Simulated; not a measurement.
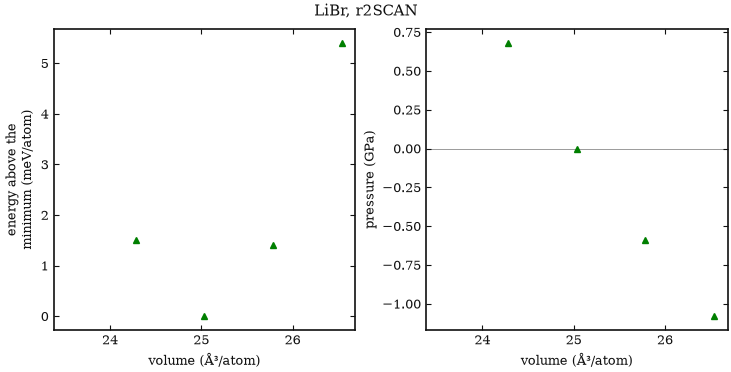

The plot gives the computed energy above the minimum and pressure against volume for LiBr, space group P6_3mc (No. 186).

Cell as given: a = 4.156 Å, b = 4.156 Å, c = 6.695 Å, α = 90.00°, β = 90.00°, γ = 120.00°; 4 atoms.

How it was computed, with an electronic-structure code: third-order Birch-Murnaghan fit to density functional energies at scaled volumes of the given relaxed cell, shape and atoms relaxed at each volume; energies count from the fitted minimum; plane waves with PAW datasets, Γ-centred k mesh. Level: r2SCAN, no spin polarisation.

```tsv
setting	value
wave cutoff	500 eV
k mesh	6×6×4
occupations	Gaussian
smearing width	0.02 eV
```

The point at volume 23.532 Å³/atom is left out of the plot. What does the calculation give there?

```tsv
volume (Å³/atom)	energy above the minimum (meV/atom)	pressure (GPa)
23.532	6.6	1.48
```

Timing: 5 of the runs behind this (inputs of 4 atoms) took 14 to 30 s of wall time each (median 15 s), on one thread of Arm Neoverse V2. The hosts were shared, so the times are rough. The program was a development build.
